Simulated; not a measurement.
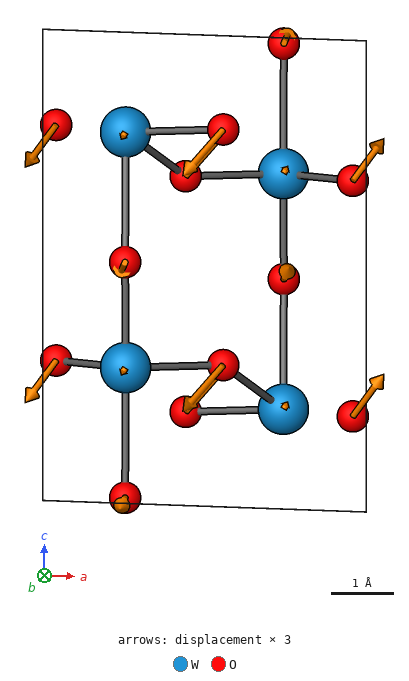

This is a relaxation of a crystal of WO3 (set up in P2_1/c) (coarse preliminary run). The starting structure is drawn; orange arrows show the displacements (the part carried along by the change of the cell is left out), 3 times their true length.

A ball-and-stick model of the cell of the calculation, seen along the b axis.

Computed with an electronic-structure code, DFT PBE, scalar-relativistic, plane waves, PAW.

The input:
```yaml
crystal:
  lattice:
    - [5.261, 0.0, 0.0]
    - [0.0, 5.128, 0.0]
    - [-0.2736528649, 0.0, 7.6451039306]
  atoms:
    - { symbol: W, position: [0.2563, 0.2681, 0.2882] }
    - { symbol: W, position: [0.7437, 0.7681, 0.2118] }
    - { symbol: W, position: [0.7437, 0.7319, 0.7118] }
    - { symbol: W, position: [0.2563, 0.2319, 0.7882] }
    - { symbol: O, position: [0.958, 0.039, 0.202] }
    - { symbol: O, position: [0.042, 0.539, 0.298] }
    - { symbol: O, position: [0.042, 0.961, 0.798] }
    - { symbol: O, position: [0.958, 0.461, 0.702] }
    - { symbol: O, position: [0.442, 0.954, 0.199] }
    - { symbol: O, position: [0.558, 0.454, 0.301] }
    - { symbol: O, position: [0.558, 0.046, 0.801] }
    - { symbol: O, position: [0.442, 0.546, 0.699] }
    - { symbol: O, position: [0.255, 0.327, 0.012] }
    - { symbol: O, position: [0.745, 0.827, 0.488] }
    - { symbol: O, position: [0.745, 0.673, 0.988] }
    - { symbol: O, position: [0.255, 0.173, 0.512] }
basis:
  ecutwfc: 420
kpoints:
  mp_grid: { grid: [4, 4, 4] }
hamiltonian:
  xc: pbe
scf:
  occupations: { method: gaussian, width: 0.1 }
output:
  forces: true
  stress: true
  eigenvalues: true
relax:
  adjacent_minimum: "off"
  f_tol: 0.05
  max_steps: 80
  cell: { stress_tol: 0.5 }
```

Launched with:
```bash
dft run input.yaml --threads 4 --pin off --max-ram 10240MiB --backend cpu --events-out ev --progress --plain --runs-dir out
```

Atoms of which element are displaced furthest, and by how much?

Oxygen: up to 0.37 Å, against 0.05 Å for tungsten.

What happened in the run?

The largest moves relative to the cell, 0.37 Å, are those of O9, O10, O11 and O12. O9 goes roughly along [1 1 1]. By element the largest moves are O 0.37 Å, W 0.05 Å. Cell: a 5.261 → 5.369 Å (+2.1 %), b 5.128 → 5.343 Å (+4.2 %), c 7.650 → 7.874 Å (+2.9 %), β 92.1° → 90.3°. Volume +9.5 %. Some distances before and after: W1–O13 2.134 → 2.195 Å, W1–O5 2.050 → 2.009 Å, W1–O6 1.792 → 1.832 Å, W1–O10 1.851 → 1.836 Å. Among the angles between lasting bonds that change: W3–O12–W4 145.0° → 165.8°, W3–O7–W4 155.0° → 172.2°, W2–O15–W3 156.0° → 168.6°. The space group stays P2_1/c (No. 14). The energy falls by 0.519 eV per cell of the calculation in 9 accepted moves (13 points after the start). Largest force component: 1 eV/Å at the start, 0.044 eV/Å at the end. The pressure goes from 2.69 to 0.31 GPa. The line search rejected the trial steps at points 4, 7 of the run, counted from 0. At 2 points the geometry stayed and the basis and grid were re-selected for the new cell (energy shift of 0.111 eV per cell of the calculation at most each time).

The PBE cell relaxation behind this (16 atoms in its input) took 58 s of wall time on 4 threads of Intel Xeon 6975P-C (Granite Rapids), with a peak memory of 1 GiB. The host was shared, so the time is rough. The program was a development build.
